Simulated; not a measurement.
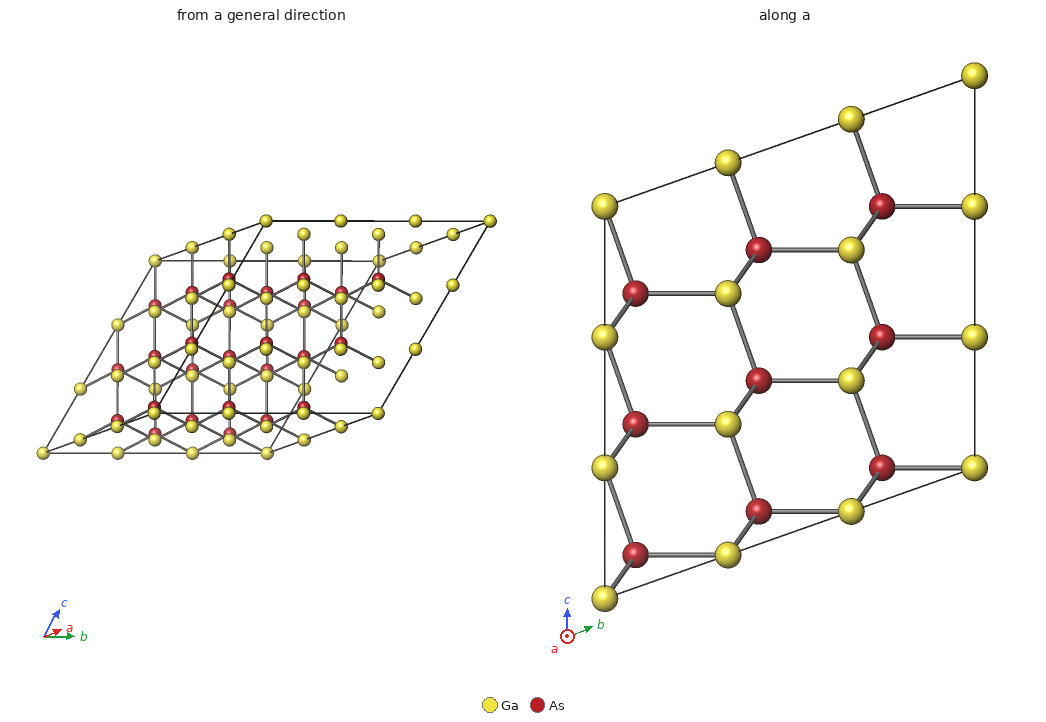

A ball-and-stick rendering, viewed from a general direction and along the a axis. Thin lines show the simulation cell, with boundary atoms drawn in all their periodic places.

The composition is Ga27As26.

How many neighbours does As have, and of what kind?

Answer. Each As has four Ga in a tetrahedral arrangement.

In how many dimensions do the bonds extend?

Answer. The bonds build a three-dimensional framework.

Provenance: a structure as deposited in the Crystallography Open Database, repeated into a supercell with a point defect put in. Earlier steps of the study may have refined or changed the cell and positions. It went into a calculation with the program.

Run time: the run behind this (53 atoms in its input) needed 1.7 min of wall time on 4 threads of Intel Xeon Platinum 8375C (Ice Lake), with a peak memory of 7.8 GiB. The host was shared, and the program was a development build.
